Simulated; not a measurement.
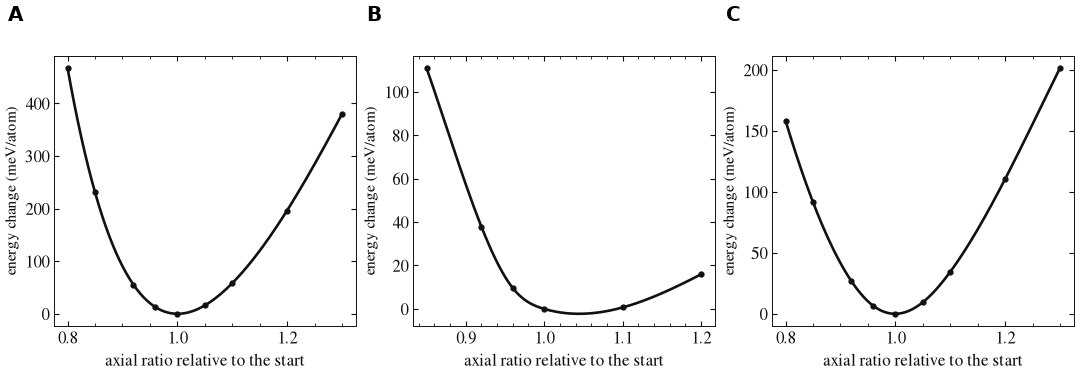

Each panel shows the energy change against relative axial ratio for one of these solids: HgTe, I-4m2 (No. 119), 28.9 Å³/atom, path tetragonal; TaO₂, P4_2/mnm (No. 136), 11.6 Å³/atom, path tetragonal; Ti, P6_3/mmc (No. 194), 16.7 Å³/atom, path axial.

Calculation: deformation of a crystal at fixed volume, lengths along the axis scaled against those across it, fractional coordinates fixed, by plane-wave density functional theory with PAW datasets, free energies less that of the undisturbed cell, pressure positive in compression; scalar-relativistic. Level: PBEsol, no spin polarisation.

Match the panels to the solids.

Answer. A is TaO₂ (energy change from 0 meV/atom to 467 meV/atom); B is HgTe (energy change from 0 meV/atom to 111 meV/atom); C is Ti (energy change from 0 meV/atom to 202 meV/atom).

For HgTe, limits of the calculation: reference crystal is not relaxed; the atomic fractions, and in a volume scan the shape, are frozen while scaling, which makes layered, chain and framework solids too stiff.

For TaO₂, limits of the calculation: the atomic fractions, and in a volume scan the shape, are frozen while scaling, which makes layered, chain and framework solids too stiff.

For Ti, limits of the calculation: the atomic fractions, and in a volume scan the shape, are frozen while scaling, which makes layered, chain and framework solids too stiff.

Run times: 24 of the runs behind this (PBEsol single point; inputs of 2 to 6 atoms) took 5.7 to 29 s of wall time each (median 13 s), on one thread of Intel Xeon 6975P-C (Granite Rapids) or Intel Xeon Platinum 8488C (Sapphire Rapids). Launch command: `dft run input.yaml --threads 1 --pin off --max-ram 2560MiB --backend cpu --events-out ev --progress --plain --runs-dir out`. The hosts were shared, and the program was a development build.
